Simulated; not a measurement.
```
CELL_PARAMETERS angstrom
2.81075 0.00000 0.00000
0.00000 2.81075 0.00000
0.00000 0.00000 3.68500
ATOMIC_POSITIONS crystal
Cu 0.50000 0.50000 0.50000
Au 0.00000 0.00000 0.00000
```

Space group P4/mmm; the calculation finds a residual pressure of about 5 GPa at this fixed cell. Spin-orbit coupling, left out here, splits and shifts the levels of such heavy elements, by tenths of an eV up to several eV.

Method: DFT PBE, scalar-relativistic, plane waves, PAW.

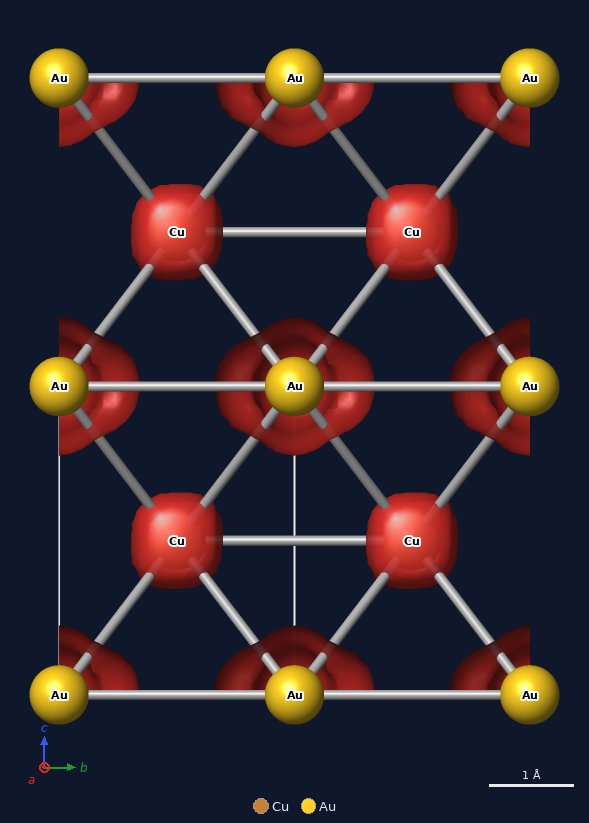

CuAu. Density of the Kohn–Sham states from −0.25 to +0.25 eV about the Fermi level (the states at the Fermi level), scaled to one electron a cell: red surface at 0.06 1/Å³, in the conventional cell, repeated, seen along the a axis.

The plotted fields are those of the smooth pseudo-waves, so they aren't physical inside the PAW spheres.

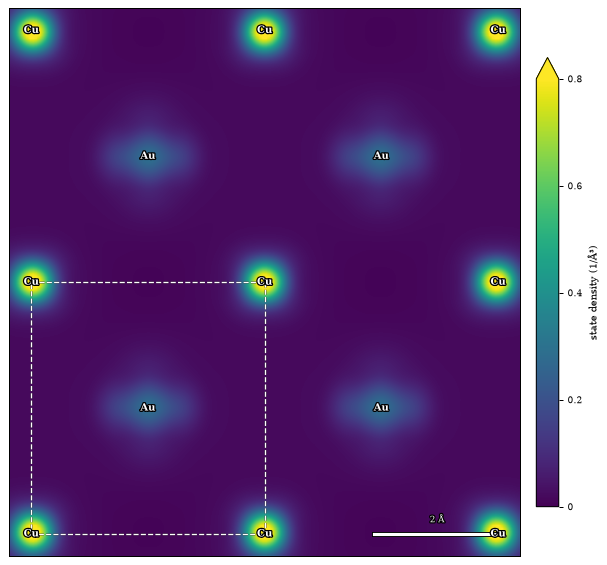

The same field as a map on the (110) plane of the conventional cell.

> Which atoms and orbitals make up these states?

Projected on a minimal set of atomic orbitals (Löwdin), they are Au 6s (30 %), Au 5d (25 %) and Cu 4s (20 %). In space (atomic cells sized by Bader volumes) the density divides as Au about 60 % and Cu about 40 %.

Of two timed runs behind this (inputs of 2 atoms), the shorter took 3.2 s of wall time and the longer 15 s, on one thread of Intel Xeon 6975P-C (Granite Rapids). Launch command: `dft run input.yaml --threads 1 --pin off --max-ram 2560MiB --backend cpu --events-out ev --progress --plain --runs-dir out`. The hosts were shared with other jobs. The program was a development build.
